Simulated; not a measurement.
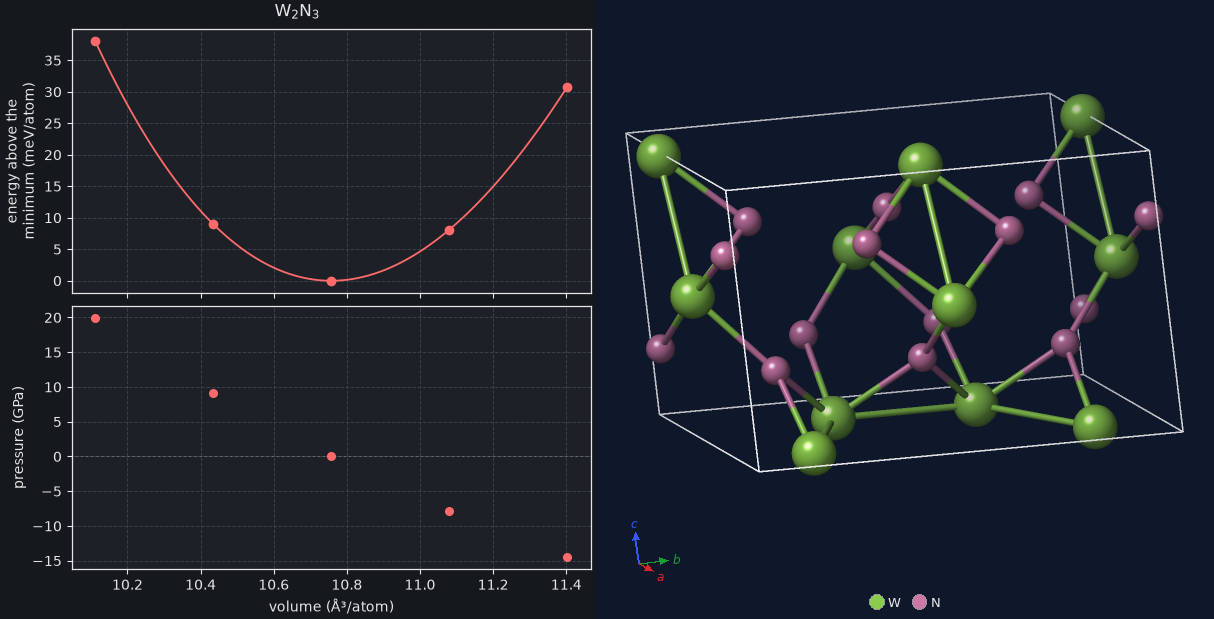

The figure shows the energy above the minimum and pressure against volume for W₂N₃, space group Cm (No. 8). The conventional cell is drawn beside the plot.

Cell as given: a = 4.954 Å, b = 4.954 Å, c = 5.315 Å, α = 99.10°, β = 99.10°, γ = 119.67°; 10 atoms.

Calculation: third-order Birch-Murnaghan fit to density functional energies at scaled volumes of the given relaxed cell, shape and atoms relaxed at each volume; energies count from the fitted minimum; plane waves with PAW datasets, Γ-centred k mesh. Level: PBEsol, no spin polarisation.

```
       setting     value
   wave cutoff    420 eV
        k mesh     8×8×8
   occupations  Gaussian
smearing width    0.1 eV
```

> Give the fitted equation-of-state parameters.

A third-order Birch–Murnaghan fit gives V0 = 10.76 Å³/atom, B0 = 282 GPa and B′ = 4.3.

> How does the pressure vary with volume?

It falls from 19.94 GPa at volume 10.112 Å³/atom to −14.52 GPa at 11.403 Å³/atom, and changes sign near 10.76 Å³/atom.

The computed values:

```tsv
volume (Å³/atom)	energy above the minimum (meV/atom)	pressure (GPa)
10.112	38.0	19.94
10.435	9.0	9.19
10.757	0.0	0.00
11.080	8.1	-7.85
11.403	30.8	-14.52
```

Wall time of the runs with 10 atoms in the input, where recorded: PBEsol fixed-volume relaxation (4 runs), 3.5 to 3.8 min each on 2 threads of Arm Neoverse V2; PBEsol cell relaxation, 7.8 min on 2 threads of Arm Neoverse V1. This isn't a like-for-like benchmark. The hosts were shared with other jobs. The program was a development build.
